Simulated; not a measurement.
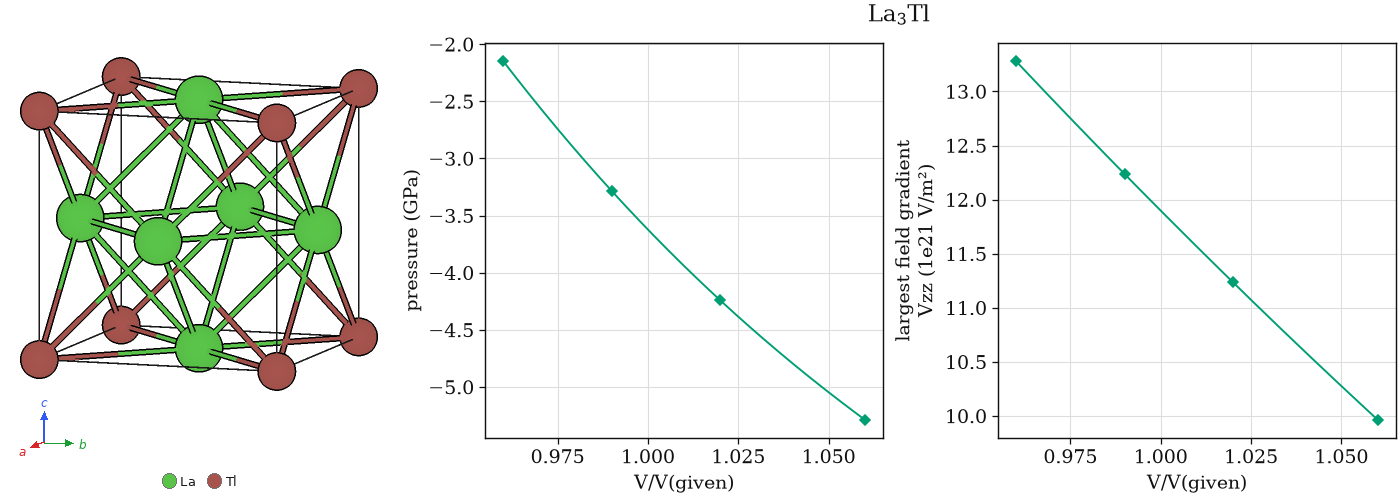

Pressure and largest field gradient Vzz against V/V(given) for La₃Tl, space group Pm-3m (No. 221). The conventional cell is drawn beside the plot.

V(given) is 32.39 Å³/atom.

The pressure falls from −2.150 GPa at V/V(given) 0.96 to −5.286 GPa at 1.06. The largest field gradient Vzz falls from 13.278 1e21 V/m² at V/V(given) 0.96 to 9.965 1e21 V/m² at 1.06.

Method: periodic Kohn-Sham DFT of a crystal at fixed atoms, scaled to the stated factor times the given cell; pressure positive in compression. Level: LDA, no spin-orbit coupling.

method frozen-core PAW; relativity scalar; k mesh 8×8×8; occupations Fermi–Dirac; smearing width 0.08 eV; wave cutoff 420 eV; PAW set soft_2.

Cell as given: a = 5.060 Å, b = 5.060 Å, c = 5.060 Å, α = 90.00°, β = 90.00°, γ = 90.00°; 4 atoms.

Caveats: PAW files made with PBE; field gradient without spin-orbit coupling on heavy atoms; no gap: field gradients move with the k mesh; no spin-orbit coupling on heavy atoms; the volumes run don't bracket the minimum of the energy, so any equilibrium value is extrapolated.

Timing: 4 timed runs behind this (inputs of 4 atoms) took 8.1 to 11 s of wall time each, on one thread of Intel Xeon Platinum 8488C (Sapphire Rapids). Launch command: `dft run input.yaml --threads 1 --pin off --max-ram 4096MiB --backend cpu --events-out ev --progress --plain --runs-dir out`. The hosts were shared, and the program was a development build.
